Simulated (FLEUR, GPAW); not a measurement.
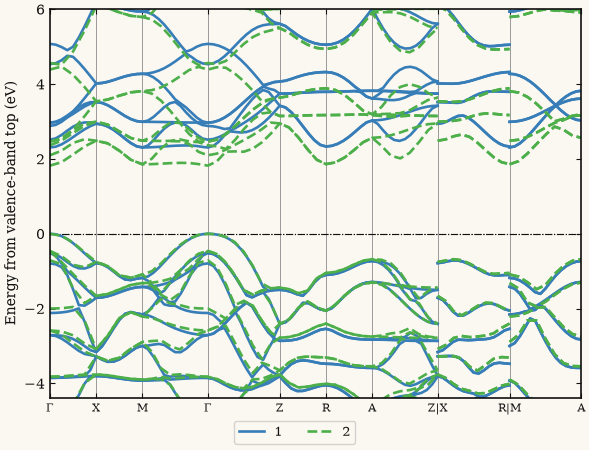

Band structures of rutile TiO2, space group P4_2/mnm (No. 136), 6 atoms in the cell (a = 4.600 Å, c = 2.959 Å (tetragonal axes)), by two methods on the same cell. Each is counted from its own valence-band top.

Question: Which curve is which? The methods: Wu-Cohen GGA (FLEUR), PBEsol+U (3 eV) (GPAW).

Answer: 1 is PBEsol+U (3 eV) (GPAW); 2 is Wu-Cohen GGA (FLEUR). PBEsol+U (3 eV) (GPAW) gives a gap of 2.30 eV along the path and Wu-Cohen GGA (FLEUR) gives a gap of 1.82 eV along the path.

Settings. PBEsol+U (3 eV) (GPAW): Ti d U = 3 eV, PAW data sets generated in the run's folder for this functional, no spin polarisation, no spin-orbit coupling, 4×4×7 k mesh, 800 eV cutoff, Fermi-Dirac smearing of 0.05 eV (GPAW 26.7.0). Wu-Cohen GGA (FLEUR): Wu-Cohen GGA, all-electron, no spin polarisation, no spin-orbit coupling, 6×6×9 k mesh, Fermi-Dirac smearing of 0.05 eV (FLEUR).

The two runs differ in program as well. The cell is a database's computed one. LDA, GGA and most meta-GGA functionals understate gaps.

Wall-clock times with 6 atoms in the input: PBEsol+U band structure in GPAW, 2.8 min on one thread of Arm Neoverse V2. The hosts were shared with other jobs.
